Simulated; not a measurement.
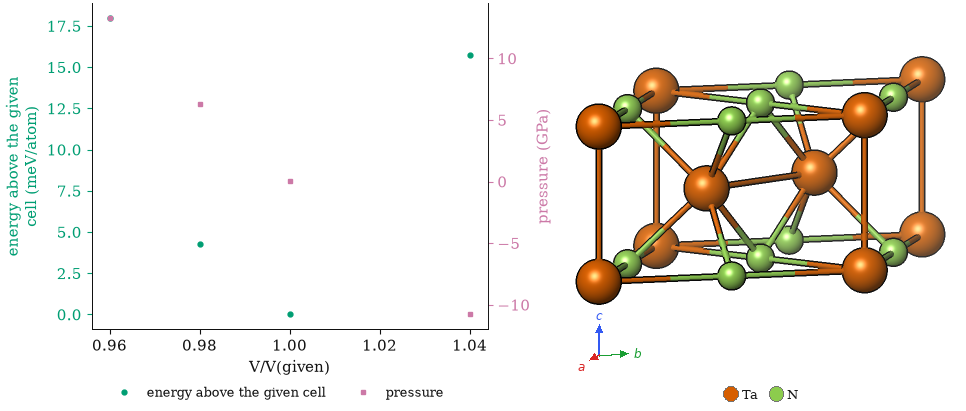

The figure shows the energy above the given cell and pressure against V/V(given) for TaN, space group P6/mmm (No. 191). The conventional cell is drawn beside the plot.

Cell as given: a = 5.200 Å, b = 5.200 Å, c = 2.907 Å, α = 90.00°, β = 90.00°, γ = 120.00°; 6 atoms.

Computed with an electronic-structure code: plane-wave density functional theory, PAW datasets, Gaussian smearing 0.05 eV: equation of state, the given zero-pressure cell scaled in volume with shape and atoms relaxed (as far as symmetry leaves them free). Level: PBEsol, collinear spin. The state reached is without moments.

exact exchange fraction 0; fraction rule fixed; exchange screening 0 1/Å; wave cutoff 420 eV; k mesh 6×6×8.

V(given) is 11.35 Å³/atom.

The point at V/V(given) 1.02 is left out of the plot. What does the calculation give there?

```csv
V/V(given),energy above the given cell (meV/atom),pressure (GPa)
1.02,4.07,-5.66
```

Caveats: no spin-orbit coupling, which matters for these elements; in some of the runs the starting moments died away.

Time and hardware: 5 of the runs behind this (PBEsol fixed-volume relaxation; inputs of 6 atoms) needed 12 to 13 s of wall time each (median 12 s), on 4 threads of Arm Neoverse V1. The hosts were shared with other jobs. The program was a development build.
